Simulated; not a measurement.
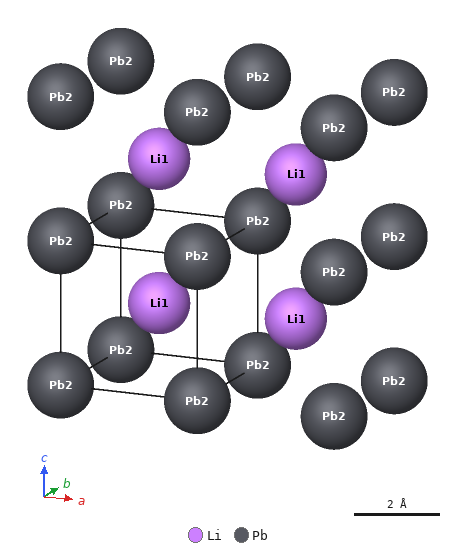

The starting point is a symmetric starting cell of LiPb. A spheres-only model of the cell of the calculation, repeated 2 × 1 × 2 with one cell outlined, seen slightly off an axis.

Theory: DFT PBEsol, scalar-relativistic, plane waves, PAW. Settings: plane-wave cutoff 420 eV; k-point mesh 12 × 12 × 12; occupations gaussian; smearing width 0.1 eV; no spin polarisation.

Change: All lengths are scaled by −3.5 % (volume −10.1 %), the atoms keeping their fractional coordinates. No relaxation follows. The starting cell wasn't computed here and needn't be at equilibrium, so pressure and forces aren't due to the change alone.

**What is the effect?**

The pressure is 4.6 GPa (not all of it need come from the change, since the unchanged cell can be under pressure at this level too). All forces vanish by symmetry. Some distances before and after: Li–Pb 3.050 → 2.944 Å. The space group stays Pm-3m (No. 221).

The changed structure in the same view:

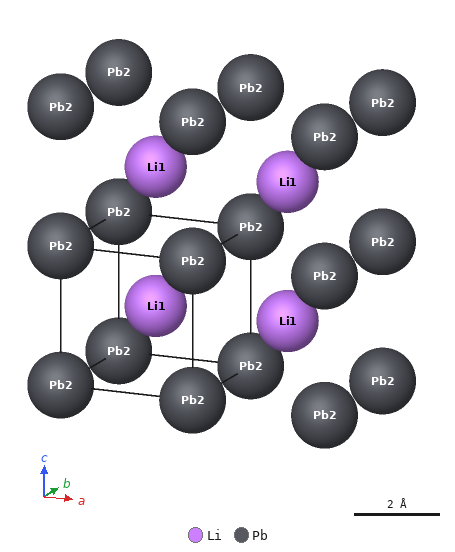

Run time: the PBEsol single point behind this (2 atoms in its input) took 3.4 s (wall time) on one thread (processor not recorded). The command was `dft run input.yaml --threads 1 --pin off --max-ram 1331MiB --backend cpu --events-out ev --progress --plain --runs-dir out`. The program was a development build.
